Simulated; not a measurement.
The compound is TmPd₃ (space group Pm-3m, No. 221), taken as a calculation's input that goes back to an entry of the Crystallography Open Database (an earlier step may have relaxed or displaced it).

```xyz
4
Lattice="4.0440 0.0000 0.0000 0.0000 4.0440 0.0000 0.0000 0.0000 4.0440" Properties=species:S:1:pos:R:3 pbc="T T T"
Tm    0.0000    0.0000    0.0000
Pd    0.0000    2.0220    2.0220
Pd    2.0220    0.0000    2.0220
Pd    2.0220    2.0220    0.0000
```

Bonds are taken as Pd–Pd below 3.2 Å; Tm is left out of the net, as the electropositive filling of the structure; no other contact counts. Atoms with one bond or none are removed and atoms with two bonds are replaced by edges, until no such atom is left.

What net does this leave?

The result is a uninodal 8-connected, three-periodic net: Pd is an 8-connected node. It is the reo net, known from the oxygen array of ReO3. It is a single net, without interpenetration.

```json
{"node": "Pd", "links": "8", "point symbol": "3⁸·4⁸·5⁸·6⁴", "coordination sequence": "8 30 68 126 180 286 348 510 572 798"}
```

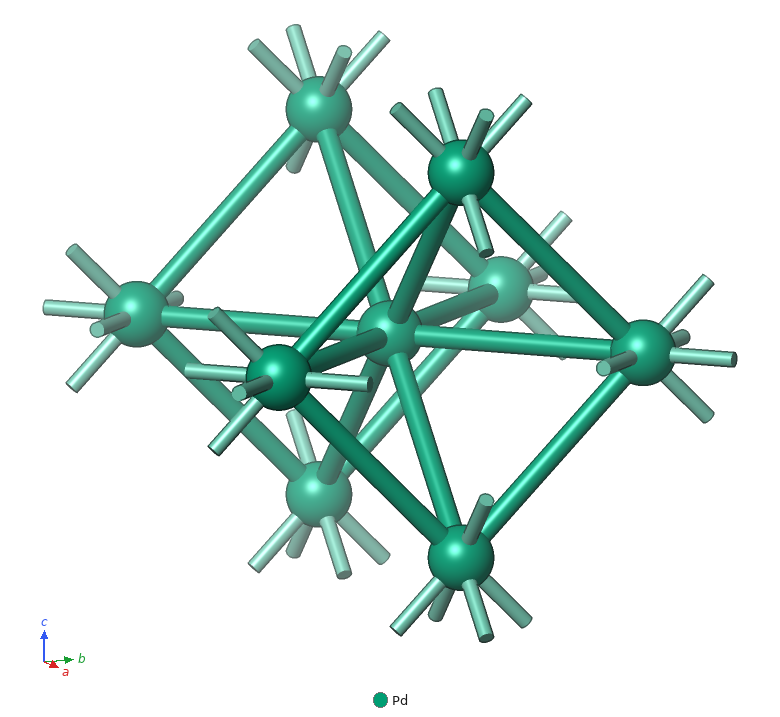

Nodes are coloured by topological kind. Short stubs are edges that leave the cut-out.

The calculation behind this (4 atoms in its input) needed 14 min of wall time on one thread (processor not recorded). The program was a development build.
